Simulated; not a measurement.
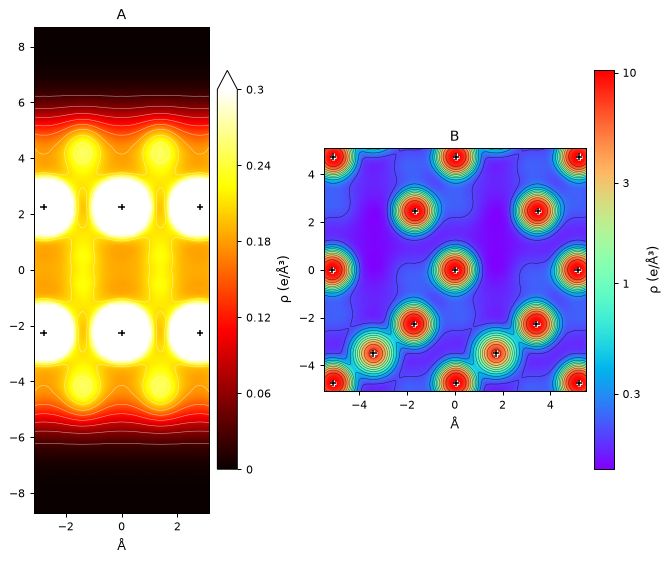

The valence electron density of 2 systems, each on a plane through atoms (crosses mark nuclei in the plane).

Method: DFT PBEsol, scalar-relativistic, plane waves, PAW.

System 1: Ti$_{6}$O, the (100) plane of the conventional cell. Space group P-31c; computed pressure about −6 GPa in this cell; computed without spin polarisation.

```yaml
crystal:
  lattice:
    - [5.14000, 0.00000, 0.00000]
    - [-2.57000, 4.45137, 0.00000]
    - [0.00000, 0.00000, 9.48000]
  atoms:
    - { symbol: Ti, position: [0.66853, 0.00627, 0.11956] }
    - { symbol: Ti, position: [0.99373, 0.66226, 0.11956] }
    - { symbol: Ti, position: [0.33774, 0.33147, 0.11956] }
    - { symbol: Ti, position: [0.00627, 0.66853, 0.61956] }
    - { symbol: Ti, position: [0.66226, 0.99373, 0.61956] }
    - { symbol: Ti, position: [0.33147, 0.33774, 0.61956] }
    - { symbol: Ti, position: [0.33147, 0.99373, 0.88044] }
    - { symbol: Ti, position: [0.00627, 0.33774, 0.88044] }
    - { symbol: Ti, position: [0.66226, 0.66853, 0.88044] }
    - { symbol: Ti, position: [0.99373, 0.33147, 0.38044] }
    - { symbol: Ti, position: [0.33774, 0.00627, 0.38044] }
    - { symbol: Ti, position: [0.66853, 0.66226, 0.38044] }
    - { symbol: O, position: [0.33333, 0.66667, 0.75000] }
    - { symbol: O, position: [0.66667, 0.33333, 0.25000] }
```

System 2: Ti (slab), the (010) plane of the calculation cell, a cut from vacuum to vacuum. Not relaxed (largest force component 0.5 eV/Å); computed without spin polarisation.

**Match each panel to its system.**

Panel A is system 2, Ti: the plane holds Ti. Ti–Ti (2.80 Å): ρ is about 0.2 e/Å³ halfway. Panel B is system 1, Ti$_{6}$O: the plane holds Ti and O. Ti–O (2.09 Å): the density is about 0.48 e/Å³ at the midpoint.

Wall times: PBEsol single point (15 atoms), 2.4 min on 2 threads of Intel Xeon at 2.5 GHz (Skylake/Cascade Lake); PBEsol relaxation (14 atoms), 4.8 min on 4 threads of AMD EPYC (Zen 3). Launch command of the longer: `dft run input.yaml --threads 4 --pin off --max-ram 10240MiB --backend cpu --events-out ev --progress --plain --runs-dir out`. Each time covers all that its run computed. The hosts were shared, and the program was a development build.
